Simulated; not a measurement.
**Single-point calculation of GaSb**

The run: single-point calculation of GaSb (interface cell, 8 atoms in the cell). Method and program: DFT, PBE, plane waves, PAW, no spin polarisation.

The structure derives from an entry of the Crystallography Open Database.

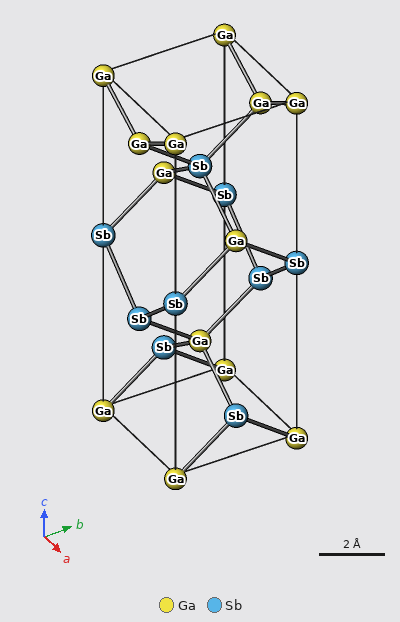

Figure 1. The input geometry (ball-and-stick view of the cell of the calculation, seen at an oblique angle).

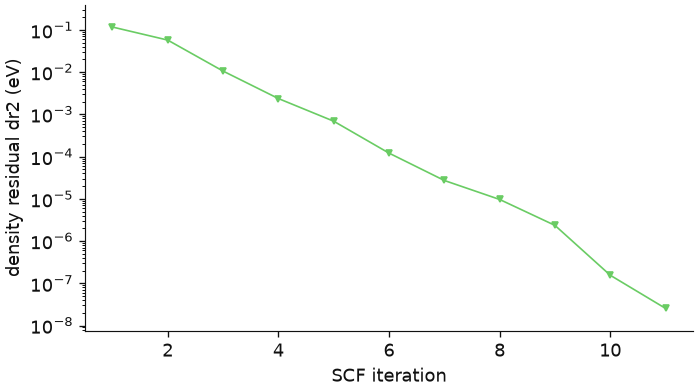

Figure 2. Convergence of the self-consistent field: density residual dr2 against the SCF iteration. The residual falls at every step.

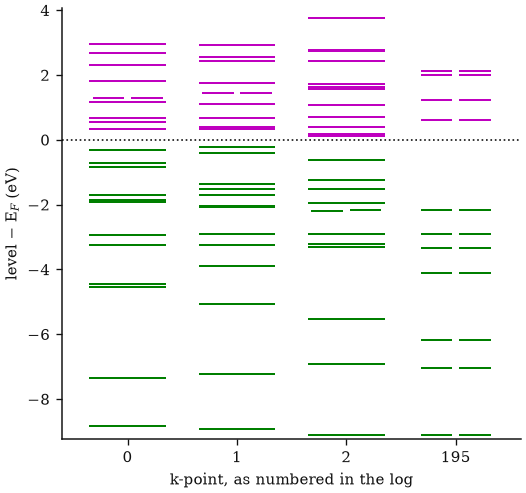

Figure 3. Kohn–Sham levels near the Fermi level (dotted) at the few k-points that the log prints; levels within 0.02 eV of each other stand side by side. The system is metallic on the full mesh.

These pictures come from the run below.

### Input
```yaml
crystal:
  lattice:
    - [4.3938492981, 0.0, 0.0]
    - [0.0, 4.3938492981, 0.0]
    - [0.0, 0.0, 12.62416591]
  atoms:
    - { symbol: Ga, position: [0.0, 0.0, -0.0121219131] }
    - { symbol: Ga, position: [0.5, 0.5, 0.2372403849] }
    - { symbol: Sb, position: [0.0, 0.5, 0.1158153904] }
    - { symbol: Sb, position: [0.5, 0.0, 0.3638331298] }
    - { symbol: Sb, position: [0.0, 0.0, 0.5111668702] }
    - { symbol: Sb, position: [0.5, 0.5, 0.7591846096] }
    - { symbol: Ga, position: [0.0, 0.5, 0.6377596151] }
    - { symbol: Ga, position: [0.5, 0.0, 0.8871219131] }
basis:
  ecutwfc: 420
kpoints:
  mp_grid: { grid: [12, 12, 6] }
hamiltonian:
  xc: pbe
scf:
  occupations: { method: tetrahedron }
output:
  forces: true
  eigenvalues: true
  stress: true
```

Run as:
```bash
dft run input.yaml --threads 2 --pin off --max-ram 5120MiB --backend cpu --events-out ev --progress --plain --runs-dir out
```

### Log
```
Warning: output.forces, output.stress, relax.cell or npt_langevin: where a Kohn–Sham band that disperses or a degenerate level is filled in part under the method tetrahedron, the forces or the stress that this run publishes need not agree with its energy (scf.occupations.method in the input reference, under Limitations); prefer a smearing scheme for the forces or the stress
Engine: dft, x86_64-unknown-linux-gnu
Pseudopotentials: kind: paw
Pseudopotential: Ga, paw, valence charge 13, recommended cutoff 420 eV (normal), Ga.paw
Pseudopotential: Sb, paw, valence charge 15, recommended cutoff 420 eV (normal), Sb.paw
Functional definition: PBE
  parameter kappa = 0.804
  parameter beta = 0.06672455060314922
  exchange = pbe_x(kappa = kappa, mu = beta*pi^2/3)
  correlation = pbe_c(beta = beta)
Crystal: 8 atoms, lattice volume = 243.721 Å³
Basis set: ecut = 420 eV, 4803 PW (Γ), exchange–correlation on 60×60×180 points (8 copies of the dense FFT grid, shifted against one another)
Bands: 68, of which v1, the nominal top of the filled ones, is band 56 counted from 1 (55 counted from 0)
Symmetry: 8 space group operations
Space group: Pmma (ITA 51), of the structure as read, at distance tolerance 6.2e-5 Å
k-points: 196 of 864
Non-local potential: Ga, projectors of the file, l = 0: 2, l = 1: 2, l = 2: 3, l = 3: 1
Non-local potential: Sb, projectors of the file, l = 0: 2, l = 1: 2, l = 2: 2, l = 3: 2
PAW form: soft (Blöchl's): semilocal exchange-correlation on the pseudo side does not see the compensation charge
PAW one-centre angular grid: Ga, 590 points (default); XC on 64 Gauss nodes
PAW one-centre angular grid: Sb, 590 points (default); XC on 64 Gauss nodes
Initial density: superposition of atomic densities (neutral atoms: chi_scale 0, normalization atom), corrected by the library's trained network
Initial wavefunctions: pseudopotential atomic-orbital guess
Functional: x = pbe(κ = 0.804, μ = 0.2195149727645171), c = pbe(β = 0.06672455060314922)
SCF iter   1: F=—  HF=-41070.404900 eV  |F-HF|=—  |Δ(HF+E_count)|=         —  Δρ=2.15e-3  dr2=1.17e-1  ethr=1.77e-3  ⟨swp⟩=6.2  Hψ=49991  notcnv=0  defer=58
preconditioner: auto → Kerker (q_TF=auto, 2.397 Å⁻¹)  [metal: no gap  n_scr=56 (ndim 8)  ℏωp=20.2 eV  f_vac=0.094]
SCF iter   2: F=—  HF=-41070.394409 eV  |F-HF|=—  |Δ(HF+E_count)|=   1.05e-2  Δρ=1.46e-3  dr2=5.74e-2  ethr=1.05e-4  ⟨swp⟩=1.6  Hψ=15732  notcnv=0  defer=847
SCF iter   3: F=—  HF=-41070.393395 eV  |F-HF|=—  |Δ(HF+E_count)|=   1.01e-3  Δρ=1.32e-3  dr2=1.06e-2  ethr=5.13e-5  ⟨swp⟩=2.0  Hψ=18570  notcnv=0  defer=1051
SCF iter   4: F=—  HF=-41070.390302 eV  |F-HF|=—  |Δ(HF+E_count)|=   3.09e-3  Δρ=4.85e-4  dr2=2.37e-3  ethr=9.48e-6  ⟨swp⟩=2.1  Hψ=20543  notcnv=0  defer=1105
SCF iter   5: F=—  HF=-41070.390140 eV  |F-HF|=—  |Δ(HF+E_count)|=   1.62e-4  Δρ=2.42e-4  dr2=6.89e-4  ethr=2.11e-6  ⟨swp⟩=3.1  Hψ=22615  notcnv=0  defer=1105
SCF iter   6: F=—  HF=-41070.390110 eV  |F-HF|=—  |Δ(HF+E_count)|=   2.99e-5  Δρ=1.39e-4  dr2=1.21e-4  ethr=6.15e-7  ⟨swp⟩=2.0  Hψ=14307  notcnv=0  defer=1105
SCF iter   7: F=—  HF=-41070.390112 eV  |F-HF|=—  |Δ(HF+E_count)|=   2.34e-6  Δρ=5.98e-5  dr2=2.72e-5  ethr=1.08e-7  ⟨swp⟩=2.1  Hψ=18596  notcnv=0  defer=1105
SCF iter   8: F=—  HF=-41070.390057 eV  |F-HF|=—  |Δ(HF+E_count)|=   5.56e-5  Δρ=6.04e-5  dr2=9.66e-6  ethr=2.43e-8  ⟨swp⟩=2.2  Hψ=20766  notcnv=0  defer=1105
SCF iter   9: F=—  HF=-41070.390047 eV  |F-HF|=—  |Δ(HF+E_count)|=   9.60e-6  Δρ=2.34e-5  dr2=2.35e-6  ethr=8.62e-9  ⟨swp⟩=2.4  Hψ=20703  notcnv=0  defer=1105
SCF iter  10: F=—  HF=-41070.390048 eV  |F-HF|=—  |Δ(HF+E_count)|=   1.01e-6  Δρ=5.26e-6  dr2=1.55e-7  ethr=2.10e-9  ⟨swp⟩=3.0  Hψ=19286  notcnv=0  defer=1105
SCF iter  11: F=-41070.390048 eV  HF=-41070.390048 eV  |F-HF|=1.07e-8  |Δ(HF+E_count)|=   2.91e-7  Δρ=2.09e-6  dr2=2.54e-8  ethr=8.93e-11  ⟨swp⟩=8.2  Hψ=56197  notcnv=0
SCF 1 converged in 11 iterations: F = -41070.390048 eV  dr2 = 2.54e-8
  greatest PAW one-centre occupation: 0.996 electrons in one spin orbital (limit 2), on the Sb atom at site 4 (counted from 0), in its partial waves of l = 2
SCF converged after 11 iterations
Stability not checked: this state was not tested for a lower state beside it, because cold or Methfessel-Paxton smearing, or corrected tetrahedra, fill the levels in a way that the test cannot read (fill_not_monotonic; see scf.lower_state_search)
Free energy (F): -41070.390048 eV
Harris-Foulkes:  -41070.390048 eV  (|F-HF|=1.07e-8)
Internal energy: -41070.390038 eV  (E = F + TS)
E sigma→0 (E₀):  -41070.390048 eV
Entropy (-TS):   -0.000010 eV (-0.001 meV/atom)
Fermi energy:    7.345679 eV
--- Per-component energies (eV) ---
  E_band       = -1116.584815
  E_kinetic    = 1286.898752
  E_local      = -16020.875026  (includes V_loc(G=0)·N_el)
  E_nonlocal   = 3143.401574
  E_hartree    = 7351.716270
  E_xc         = -827.992482
  E_vxc        = -613.612333  (∫ρ·V_xc dr)
  E_paw        = -26252.397546  (= ΣΔE_a)
  E_vpaw       = -3615.823084  (= ΣTr[D̂ρ^β])
  E_aug_tail   = -0.000487  (compensation charges beyond the density's cutoff)
  E_ewald      = -9751.141093
  E_smearing   = -0.000010  (= −TS)
  E_closure    = 0.000000  (closes the sum)
  Σ components = -41070.390048   (vs F -41070.390048, Δ=0.00e0)
--- Forces (eV/Å), atoms counted from 1 ---
  atom   1  Ga     0.00000000     0.00000000    -0.06695921
  atom   2  Ga     0.00000000     0.00000000    -0.01716241
  atom   3  Sb     0.00000000     0.00000000     0.02478102
  atom   4  Sb     0.00000000     0.00000000     0.01038246
  atom   5  Sb     0.00000000     0.00000000    -0.01038246
  atom   6  Sb     0.00000000     0.00000000    -0.02478102
  atom   7  Ga     0.00000000     0.00000000     0.01716241
  atom   8  Ga     0.00000000     0.00000000     0.06695921
  max |Σ_I F_I| component: 0.00e0 eV/Å
--- Stress (GPa, compression-positive) ---
        0.380740       0.000000       0.000000
        0.000000       1.028144       0.000000
        0.000000       0.000000      -0.142993
  P = ⅓ Tr σ = 0.4220 GPa (4.220 kbar)
--- Band table (eV; the first three rows and the last of 196) ---
  k-point 0: bands = ["-22.5233", "-22.4467", "-22.3850", "-22.3579", "-22.3189", "-22.3006", "-22.3003", "-22.2819", "-22.2808", "-22.2435", "-21.6318", "-21.6316", "-21.6300", "-21.6300", "-21.5753", "-21.5752", "-21.5711", "-21.5709", "-21.5572", "-21.5570", "-8.0870", "-8.0850", "-8.0672", "-8.0662", "-8.0361", "-8.0357", "-8.0201", "-8.0188", "-8.0155", "-8.0155", "-7.5027", "-7.4826", "-7.4251", "-7.3944", "-7.3846", "-7.3469", "-7.2619", "-7.2500", "-7.2142", "-7.1791", "-4.7104", "-3.3708", "-3.2652", "-1.4950", "0.0049", "2.7988", "2.9084", "4.1088", "4.4203", "5.4127", "5.4510", "5.4775", "5.6368", "6.5050", "6.6450", "7.0405", "7.6663", "7.8933", "8.0122", "8.5235", "8.6246", "8.6362", "9.1565", "9.6455", "10.0283", "10.2917", "12.2097", "12.2436"]
  k-point 1: bands = ["-22.5233", "-22.4467", "-22.3850", "-22.3579", "-22.3189", "-22.3006", "-22.3003", "-22.2819", "-22.2808", "-22.2435", "-21.6318", "-21.6316", "-21.6300", "-21.6300", "-21.5753", "-21.5752", "-21.5711", "-21.5709", "-21.5572", "-21.5570", "-8.0870", "-8.0851", "-8.0672", "-8.0662", "-8.0361", "-8.0357", "-8.0201", "-8.0188", "-8.0156", "-8.0155", "-7.5027", "-7.4826", "-7.4251", "-7.3944", "-7.3846", "-7.3469", "-7.2619", "-7.2500", "-7.2142", "-7.1791", "-4.7078", "-3.4828", "-3.1223", "-1.5853", "0.1335", "2.2933", "3.4439", "4.1130", "4.4298", "5.2723", "5.3108", "5.6431", "5.8244", "5.9816", "6.9508", "7.1104", "7.6718", "7.7439", "8.0186", "8.4536", "8.7765", "8.7922", "9.0954", "9.7639", "9.9127", "10.2770", "11.6469", "11.8411"]
  k-point 2: bands = ["-22.5233", "-22.4467", "-22.3850", "-22.3579", "-22.3189", "-22.3006", "-22.3003", "-22.2819", "-22.2808", "-22.2436", "-21.6318", "-21.6316", "-21.6300", "-21.6300", "-21.5753", "-21.5752", "-21.5711", "-21.5710", "-21.5572", "-21.5570", "-8.0870", "-8.0851", "-8.0672", "-8.0662", "-8.0361", "-8.0357", "-8.0201", "-8.0188", "-8.0156", "-8.0155", "-7.5027", "-7.4826", "-7.4251", "-7.3944", "-7.3846", "-7.3469", "-7.2619", "-7.2500", "-7.2142", "-7.1791", "-4.7026", "-3.5830", "-2.9483", "-1.7594", "0.4167", "1.8106", "4.0338", "4.1217", "4.4506", "5.1579", "5.1703", "5.3862", "5.8148", "6.1102", "6.7245", "7.4613", "7.5190", "7.7319", "8.0430", "8.4223", "8.9262", "8.9912", "9.0597", "9.7780", "10.0716", "10.1165", "11.0987", "11.4587"]
  k-point 195: bands = ["-22.4592", "-22.4592", "-22.3724", "-22.3724", "-22.3484", "-22.3484", "-22.2831", "-22.2831", "-22.2532", "-22.2532", "-21.6329", "-21.6329", "-21.6259", "-21.6259", "-21.5768", "-21.5768", "-21.5721", "-21.5721", "-21.5531", "-21.5531", "-8.0876", "-8.0876", "-8.0558", "-8.0558", "-8.0520", "-8.0520", "-8.0238", "-8.0238", "-8.0072", "-8.0072", "-7.5380", "-7.5380", "-7.4330", "-7.4330", "-7.3362", "-7.3362", "-7.2808", "-7.2808", "-7.1253", "-7.1253", "-2.5267", "-2.5267", "-1.7503", "-1.7503", "0.3173", "0.3173", "1.1721", "1.1721", "3.2270", "3.2270", "4.0134", "4.0134", "4.4394", "4.4394", "5.1663", "5.1663", "7.9595", "7.9595", "8.5796", "8.5796", "9.3406", "9.3406", "9.4765", "9.4765", "12.7846", "12.7846", "13.3787", "13.3787"]
```

### Key numbers

```tsv
quantity	value
outcome	converged
electrons treated	112
free energy	−41070.3900 eV
Fermi energy	7.346 eV
gap on the k-point mesh	none (metallic)
largest force (length of the vector)	0.067 eV/Å
hardware	2 threads of Intel Xeon @ 2.50GHz (Skylake/Cascade Lake), 192 GiB of memory available, shared host
wall time	2.2 min (CPU time 4.3 min)
peak memory	2 GiB
```

Settings noted for this run: scf.occupations.width removed; scf.occupations.method set to tetrahedron (from gaussian). The program warns: forces and stress from tetrahedron occupations may miss the slope of the energy.
